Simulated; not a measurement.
## Single-point calculation, with input and output: MgO

MgO (Amm2, 8 atoms in the cell), computed with DFT PBEsol, scalar-relativistic, plane waves, PAW, no spin polarisation.

The structure derives from an entry of the Crystallography Open Database. It belongs to a series of runs on one base structure; here: atom 1 (Mg) moved -0.040 A along Cartesian [1 1 0]. Figures and captions count atoms from 1; the log counts them from 0 in places.

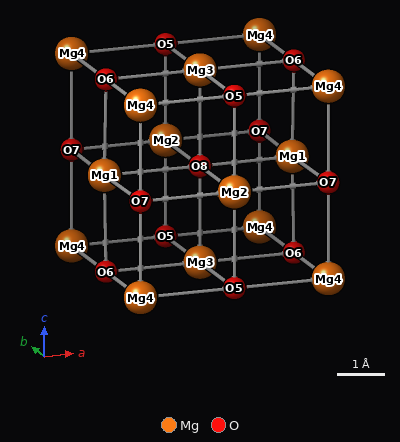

Fig. 1: The structure (ball-and-stick view of the cell of the calculation, seen slightly off an axis; atoms are numbered from 1 in the order of the input). An atom can appear more than once, as a periodic image.

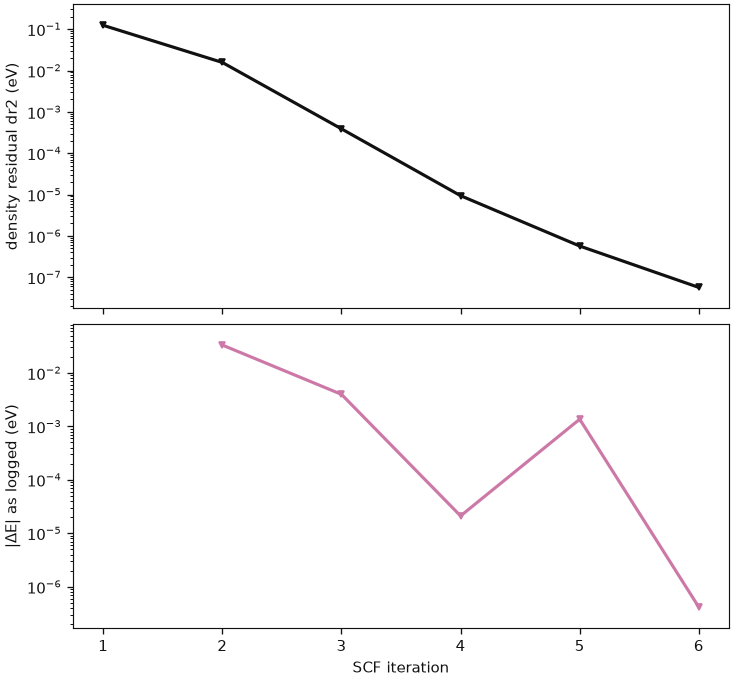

Fig. 2: Convergence of the self-consistent field: density residual dr2 and size of the energy change against the SCF iteration. The residual falls at every step.

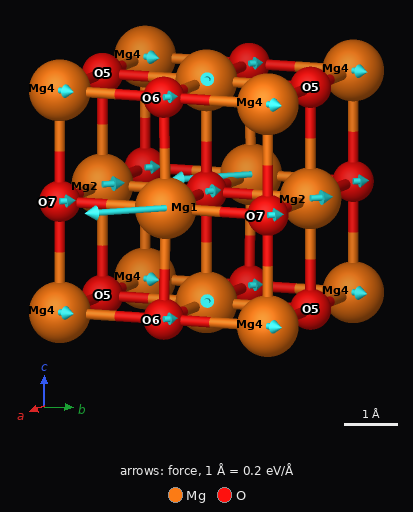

Fig. 3: Forces on the atoms as teal arrows (ball-and-stick view of the cell of the calculation, seen slightly off an axis; atoms are numbered from 1 in the order of the input); the smallest are left out. The largest act on Mg1 (0.34 eV/Å). The geometry is not a stationary point of this energy.

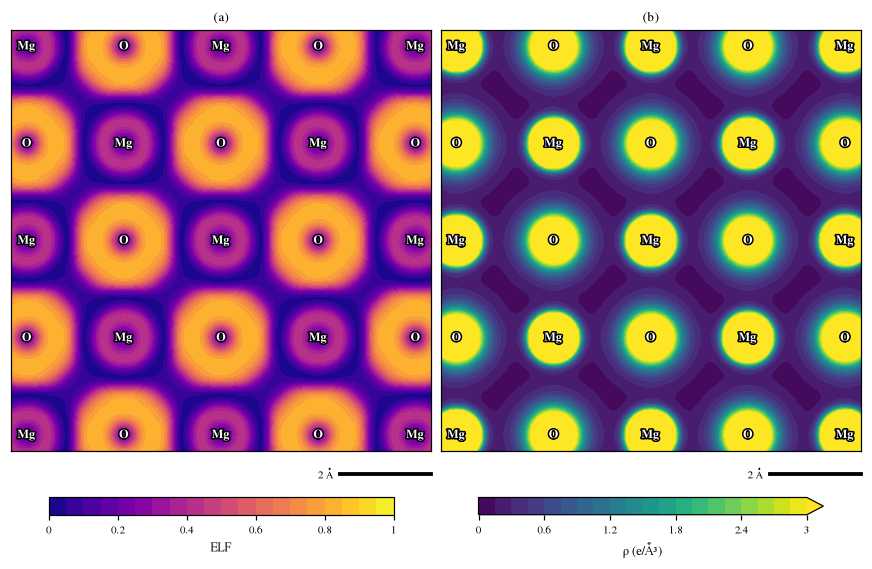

Fig. 4: (a) electron localisation function; (b) valence charge density (pseudo) on the (011̄) plane of the conventional cell. The section cuts through Mg and O sites. Mg–O (2.14 Å): ρ at the midpoint is about 0.32 e/Å³; the ELF is about 0.35 at the midpoint. Away from the nuclei the density in this plane falls to 0.11 e/Å³ at its lowest. The fields are those of the smooth PAW valence density.

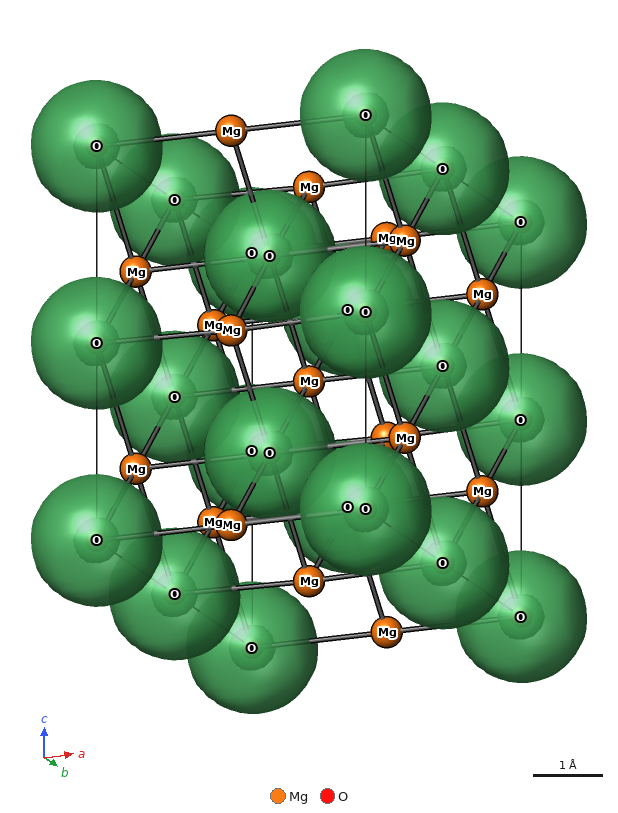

Fig. 5: Isosurface of the ELF at 0.65 (green), seen at an oblique angle. Only the valence region is drawn (cores and ρ < 0.01 e/Å³ removed). Sticks mark near contacts. The outline is the cell set on symmetry axes. Along the contacts the grid gives the following. Mg–O (2.11 Å): the ELF is about 0.35 at the midpoint. Mg–O (2.16 Å): the ELF is about 0.35 at the midpoint, as expected for ionic bonding with no shared pair.

The input and output of the run follow.

The input:
```yaml
crystal:
  lattice:
    - [4.2703, 0.0, 0.0]
    - [0.0, -4.2703, 0.0]
    - [0.0, 0.0, -4.2703]
  atoms:
    - { symbol: Mg, position: [-0.0066234858, 0.5066234858, 0.5] }
    - { symbol: Mg, position: [0.5, 0.0, 0.5] }
    - { symbol: Mg, position: [0.5, 0.5, 0.0] }
    - { symbol: Mg, position: [0.0, 0.0, 0.0] }
    - { symbol: O, position: [0.5, 0.0, 0.0] }
    - { symbol: O, position: [0.0, 0.5, 0.0] }
    - { symbol: O, position: [0.0, 0.0, 0.5] }
    - { symbol: O, position: [0.5, 0.5, 0.5] }
basis:
  ecutwfc: 420
kpoints:
  mp_grid: { grid: [6, 6, 6] }
hamiltonian:
  xc: pbesol
scf:
  occupations: { method: gaussian, width: 0.05 }
output:
  forces: true
  stress: true
  eigenvalues: true
  write_density: true
  write_potential: true
  elf: true
  volumetric_format: npy
```

Launch command:
```bash
dft run input.yaml --threads 2 --pin off --max-ram 5120MiB --backend cpu --events-out ev --progress --plain --runs-dir out
```

The program's output:
```
Engine: dft, x86_64-unknown-linux-gnu
Pseudopotentials: kind: paw
Pseudopotential: Mg, paw, valence charge 10, recommended cutoff 420 eV (normal), Mg.paw
Pseudopotential: O, paw, valence charge 6, recommended cutoff 420 eV (normal), O.paw
Functional definition: PBEsol
  exchange = pbesol_x
  correlation = pbesol_c
Crystal: 8 atoms, lattice volume = 77.871 Å³
Basis set: ecut = 420 eV, 1503 PW (Γ), exchange–correlation on 60×60×60 points (8 copies of the dense FFT grid, shifted against one another)
Bands: 40, of which v1, the nominal top of the filled ones, is band 32 counted from 1 (31 counted from 0)
Symmetry: 4 space group operations
Space group: Amm2 (ITA 38), of the structure as read, at distance tolerance 4.3e-5 Å
k-points: 52 of 216 (time reversal used)
Non-local potential: Mg, projectors of the file, l = 0: 3, l = 1: 2, l = 2: 1
Non-local potential: O, projectors of the file, l = 0: 2, l = 1: 2, l = 2: 1
PAW form: soft (Blöchl's): semilocal exchange-correlation on the pseudo side does not see the compensation charge
PAW frozen core: Mg, regenerated for the run's functional, and the local potential with it (the file was generated under x = pbe(κ = 0.804, μ = 0.2195149727645171), c = pbe(β = 0.06672455060314922))
PAW frozen core: O, regenerated for the run's functional, and the local potential with it (the file was generated under x = pbe(κ = 0.804, μ = 0.2195149727645171), c = pbe(β = 0.06672455060314922))
PAW one-centre angular grid: Mg, 110 points (default); XC on 64 Gauss nodes
PAW one-centre angular grid: O, 110 points (default); XC on 64 Gauss nodes
Initial density: superposition of atomic densities (neutral atoms: chi_scale 0, normalization atom), corrected by the library's trained network
Initial wavefunctions: pseudopotential atomic-orbital guess
Functional: x = pbesol(κ = 0.804, μ = 0.12345679012345678), c = pbesol(β = 0.046)
SCF iter   1: F=—  HF=-9903.461209 eV  |F-HF|=—  |Δ(HF+E_count)|=         —  Δρ=1.41e-2  dr2=1.24e-1  ethr=1.77e-3  ⟨swp⟩=5.8  Hψ=8612  notcnv=0  defer=5
preconditioner: auto → Resta (q_TF=auto, 2.641 Å⁻¹)  ε∞=3.4  [insulator: Δε(μ)=4.123 eV  Ē_g=15.284 eV  σ=0.050 eV  W_gap=1.00  n_scr=26 (ndim 8)  ℏωp=23.8 eV  f_vac=0.000  D(μ)=0.00/eV (n_scr^D=0)  ε∞_Penn≈3.4]
SCF iter   2: F=—  HF=-9903.428010 eV  |F-HF|=—  |Δ(HF+E_count)|=   3.32e-2  Δρ=4.52e-3  dr2=1.57e-2  ethr=1.94e-4  ⟨swp⟩=2.1  Hψ=2996  notcnv=0  defer=152
SCF iter   3: F=—  HF=-9903.424036 eV  |F-HF|=—  |Δ(HF+E_count)|=   3.97e-3  Δρ=9.30e-4  dr2=3.89e-4  ethr=2.46e-5  ⟨swp⟩=2.0  Hψ=2729  notcnv=0  defer=152
SCF iter   4: F=—  HF=-9903.424015 eV  |F-HF|=—  |Δ(HF+E_count)|=   2.11e-5  Δρ=1.31e-4  dr2=9.41e-6  ethr=6.08e-7  ⟨swp⟩=2.0  Hψ=2701  notcnv=0  defer=152
SCF iter   5: F=—  HF=-9903.422657 eV  |F-HF|=—  |Δ(HF+E_count)|=   1.36e-3  Δρ=3.74e-5  dr2=5.70e-7  ethr=1.47e-8  ⟨swp⟩=2.0  Hψ=3592  notcnv=0  defer=152
SCF iter   6: F=-9903.422658 eV  HF=-9903.422658 eV  |F-HF|=4.51e-8  |Δ(HF+E_count)|=   4.14e-7  Δρ=9.82e-6  dr2=5.69e-8  ethr=1.56e-10  ⟨swp⟩=12.2  Hψ=13998  notcnv=0
SCF 1 converged in 6 iterations: F = -9903.422658 eV  dr2 = 5.69e-8
  greatest PAW one-centre occupation: 1.000 electrons in one spin orbital (limit 2), on the Mg atom at site 0 (counted from 0), in its partial waves of l = 0
SCF converged after 6 iterations
Free energy (F): -9903.422658 eV
Harris-Foulkes:  -9903.422658 eV  (|F-HF|=4.51e-8)
Internal energy: -9903.422658 eV  (E = F + TS)
E sigma→0 (E₀):  -9903.422658 eV
Fermi energy:    9.637597 eV
--- Per-component energies (eV) ---
  E_band       = -1202.243891
  E_kinetic    = 1015.235688
  E_local      = -6507.960716  (includes V_loc(G=0)·N_el)
  E_nonlocal   = 574.705524
  E_hartree    = 2247.713339
  E_xc         = -414.062514
  E_vxc        = -533.440833  (∫ρ·V_xc dr)
  E_paw        = -1732.645292  (= ΣΔE_a)
  E_vpaw       = -246.205251  (= ΣTr[D̂ρ^β])
  E_aug_tail   = 0.009789  (compensation charges beyond the density's cutoff)
  E_ewald      = -5086.795076
  E_core_change = 0.376601  (= ΣΔE_core)
  E_smearing   = -0.000000  (= −TS)
  E_closure    = -0.000000  (closes the sum)
  Σ components = -9903.422658   (vs F -9903.422658, Δ=0.00e0)
--- Forces (eV/Å), atoms counted from 1 ---
  atom   1  Mg     0.23713469     0.23713469     0.00000000
  atom   2  Mg    -0.06625264    -0.06625264     0.00000000
  atom   3  Mg    -0.06609772     0.01909858     0.00000000
  atom   4  Mg     0.01909858    -0.06609772     0.00000000
  atom   5  O      0.00742104     0.00742104     0.00000000
  atom   6  O     -0.04109738    -0.04109738     0.00000000
  atom   7  O     -0.04095019    -0.04925612     0.00000000
  atom   8  O     -0.04925612    -0.04095019     0.00000000
  max |Σ_I F_I| component: 2.67e-7 eV/Å
--- Stress (GPa, compression-positive) ---
       -5.700086       0.001756       0.000000
        0.001756      -5.700086       0.000000
        0.000000       0.000000      -5.755445
  P = ⅓ Tr σ = -5.7185 GPa (-57.185 kbar)
--- Band table (eV; the first three rows and the last of 52) ---
  k-point 0: bands = ["-64.4849", "-64.4760", "-64.4755", "-64.4738", "-31.4677", "-31.4676", "-31.4674", "-31.4294", "-31.4293", "-31.4290", "-31.4283", "-31.4280", "-31.4278", "-31.4032", "-31.4032", "-31.4031", "-9.4753", "-8.0205", "-8.0202", "-8.0189", "3.5638", "3.5639", "3.5646", "6.2098", "6.2101", "6.2104", "6.2112", "6.2113", "6.2114", "7.5130", "7.5135", "7.5137", "11.7611", "16.4177", "16.4196", "16.4206", "16.9508", "16.9529", "16.9536", "20.0537"]
  k-point 1: bands = ["-64.4843", "-64.4765", "-64.4755", "-64.4740", "-31.4651", "-31.4648", "-31.4638", "-31.4316", "-31.4313", "-31.4294", "-31.4286", "-31.4268", "-31.4266", "-31.4079", "-31.4049", "-31.4048", "-9.3798", "-8.1183", "-8.0061", "-8.0048", "3.6941", "3.6953", "3.7119", "5.9573", "5.9582", "6.1031", "6.1047", "6.2847", "6.2853", "6.9807", "7.4078", "7.4085", "12.3747", "16.6420", "16.8081", "16.8122", "16.8771", "17.3581", "17.3605", "19.9192"]
  k-point 2: bands = ["-64.4826", "-64.4779", "-64.4755", "-64.4743", "-31.4580", "-31.4576", "-31.4530", "-31.4385", "-31.4383", "-31.4302", "-31.4295", "-31.4225", "-31.4220", "-31.4202", "-31.4095", "-31.4094", "-9.1169", "-8.3874", "-7.9770", "-7.9758", "4.0733", "4.0744", "4.1661", "5.3488", "5.3498", "5.8952", "5.8968", "5.9370", "6.4948", "6.4955", "7.1394", "7.1401", "13.6725", "16.2820", "17.3069", "17.7407", "17.7442", "18.3646", "18.3672", "19.4942"]
  k-point 51: bands = ["-64.4787", "-64.4779", "-64.4779", "-64.4757", "-31.4791", "-31.4787", "-31.4784", "-31.4782", "-31.4119", "-31.4119", "-31.4118", "-31.4114", "-31.4113", "-31.4101", "-31.4099", "-31.4098", "-8.2350", "-8.2349", "-8.2346", "-8.2329", "3.0193", "3.0200", "3.0204", "3.0223", "6.8967", "6.8977", "6.8978", "6.8978", "6.8987", "6.8990", "6.8994", "6.9001", "15.0093", "15.0109", "15.0112", "15.0120", "19.5485", "19.5530", "19.5531", "19.5536"]
```

Summary:

- outcome: converged
- space group (tolerance 0.01 Å): Amm2 (38)
- electrons treated: 64
- free energy: −9903.4227 eV
- Fermi energy: 9.638 eV
- gap on the k-point mesh: 4.25 eV
- pressure: −5.72 GPa
- largest force (length of the vector): 0.335 eV/Å
- hardware: 2 threads of Intel Xeon @ 2.90GHz (Ice Lake), 192 GiB of memory available, shared host
- wall time: 11 s (CPU time 21 s)
- peak memory: 0.44 GiB

Notes:

The cell is under a tension of 5.7 GPa at this level, so it is not at its volume of zero pressure.
